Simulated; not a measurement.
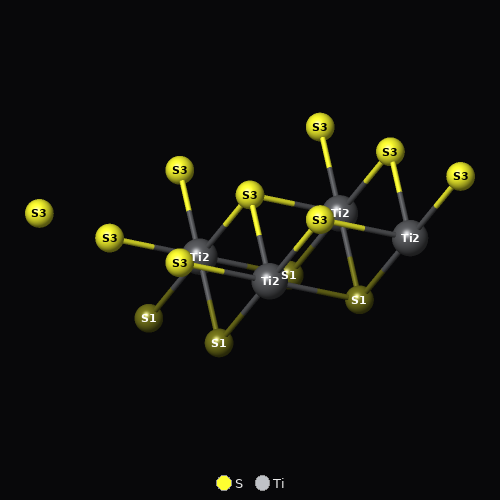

The system is S on a two-dimensional sheet of TiS₂ (1T type) (3 atoms of substrate and one adsorbate in a 1 × 1 cell); the picture shows it without the atoms that are moved over the map. 
- S is moved over the surface cell; relaxed at each place: the height of the adsorbate's atoms; substrate rigid; the origin of the map has the adsorbate above S3.
- Places are given modulo a cell vector. The map is drawn in real space over the plane of the surface.
- The scan uses a 6 × 6 grid; 10 points were computed and 26 follow by symmetry.
- Energies are in eV, from the lowest grid point.
- Energies and slopes of some neighbouring points disagree (a jump in structure or state, or too coarse a mesh). The relaxed height changes by up to 1.3 Å between neighbouring points. The magnetic moment jumps between some neighbouring points. With one adsorbate in each 1 × 1 cell, its nearest image is 3.4 Å away, so neighbouring adsorbates interact.
- All numbers below come from DFT PBE+D3(BJ), scalar-relativistic, plane waves, PAW. Settings: cutoff 420 eV, k-mesh 9×9×1, gaussian smearing 0.1 eV, spin-polarised.

Range: position of S4 along the first surface vector from 0.000 to 0.833; position of S4 along the second surface vector from 0.000 to 0.833.

Q: Predict the map.

A: The lowest grid point is at the top site over a surface S atom, (0/6, 0/6) of the cell vectors. The highest grid point, a threefold hollow over a second-layer Ti atom, (4/6, 2/6) of the cell vectors, lies 1.10 eV above the lowest. At the lowest point the adsorbate has 1 S at 1.98 Å as nearest neighbours, at the highest 3 S at 3.45 Å. Its relaxed height above the top atom is 1.98 Å at the lowest and 2.84 Å at the highest point.

| second ↓, first → | 0/6 | 1/6 | 2/6 | 3/6 | 4/6 | 5/6 |
| --- | --- | --- | --- | --- | --- | --- |
| 5/6 | 0.10 | 0.37 | 1.03 | 1.03 | 0.37 | 0.10 |
| 4/6 | 0.38 | 1.03 | 1.07 | 1.03 | 0.38 | 0.19 |
| 3/6 | 1.05 | 1.03 | 1.03 | 1.05 | 0.77 | 0.77 |
| 2/6 | 0.38 | 0.37 | 0.38 | 0.77 | 1.10 | 0.77 |
| 1/6 | 0.10 | 0.10 | 0.19 | 0.77 | 0.77 | 0.19 |
| 0/6 | 0.00 | 0.10 | 0.38 | 1.05 | 0.38 | 0.10 |

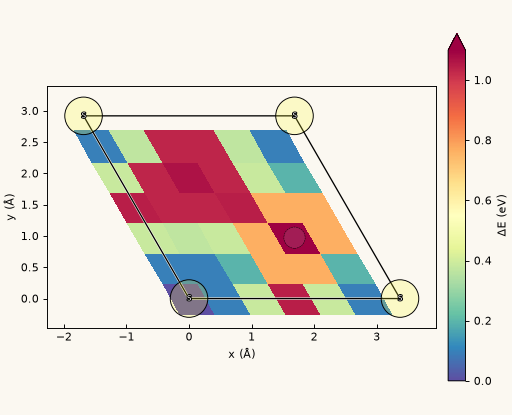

In the figure: one coloured cell a grid point, labelled circles for the atoms of the top layer and small ones for the second layer, the outline of one cell of the plane, one colour for all values above the top of the scale.

Each point was launched as `dft run input.yaml --threads 1 --pin off --max-ram 3072MiB --backend cpu --events-out ev --progress --plain --runs-dir out`. The whole map (10 points run) took 24 min on 1 thread of AMD EPYC 7R43 64-Core Processor (Zen 3), on a shared host.
